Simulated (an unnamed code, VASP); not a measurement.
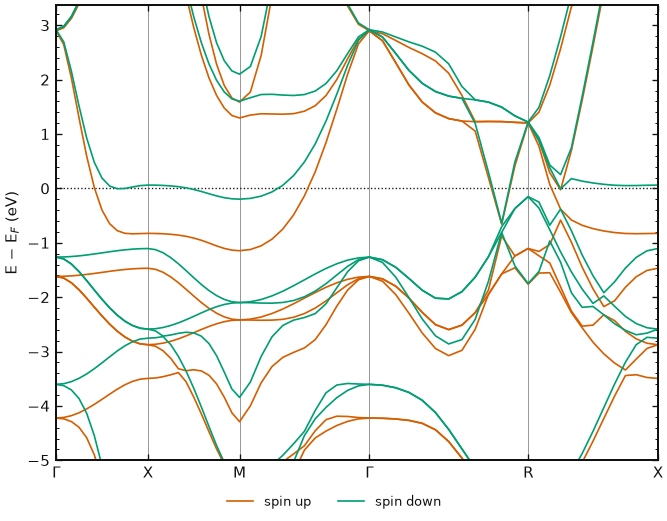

Band structure. Energies are counted from the Fermi level.

Q: Which system does the plot belong to?
A. TiSi, space group Amm2, 2 atoms in the primitive cell (a = 3.80 Å, b = 2.80 Å, c = 2.80 Å, α = 80.36°, β = 90.00°, γ = 90.00°); PBEsol
B. zincblende GaAs, space group F-43m, 2 atoms in the primitive cell (cubic a = 5.615 Å); PBE
C. YNi₂B₂C, space group I4/mmm (No. 139), 6 atoms in the primitive cell (a = 3.549 Å, c = 10.373 Å (tetragonal axes)); PBE
D. CsCl-type CoSi, space group Pm-3m, 2 atoms in the cell (cubic a = 2.781 Å); PBE

A: D. A metal: bands cross the Fermi level along this path. At Γ the nearest levels lie 1.26 eV below and 2.90 eV above the Fermi level. A simple cubic lattice: the path Γ–X–M–Γ–R–X runs through the special points of its Brillouin zone.

Computed with the unnamed code: PBE, all-electron LAPW, collinear spin, ferromagnetic start, no spin-orbit coupling, 10×10×10 k mesh, Fermi-Dirac smearing of 0.05 eV.

The run ends ferromagnetic, with 0.56 μB a cell. The magnetic state is the one that this start led to; another may lie lower. Most measured crystals of this composition in the Crystallography Open Database have another space group (No. 198). Bands are joined in order of energy, so crossings between the computed points show as kinks or gaps.

Wall times: PBE band structure in the unnamed code (2 atoms), 4.7 s on 2 threads. Between them, the runs used 1 to 2 threads of various AMD EPYC and Intel Xeon processors. The times give a sense of scale, and aren't a controlled comparison. The hosts were shared with other jobs. The unnamed code was a development build.
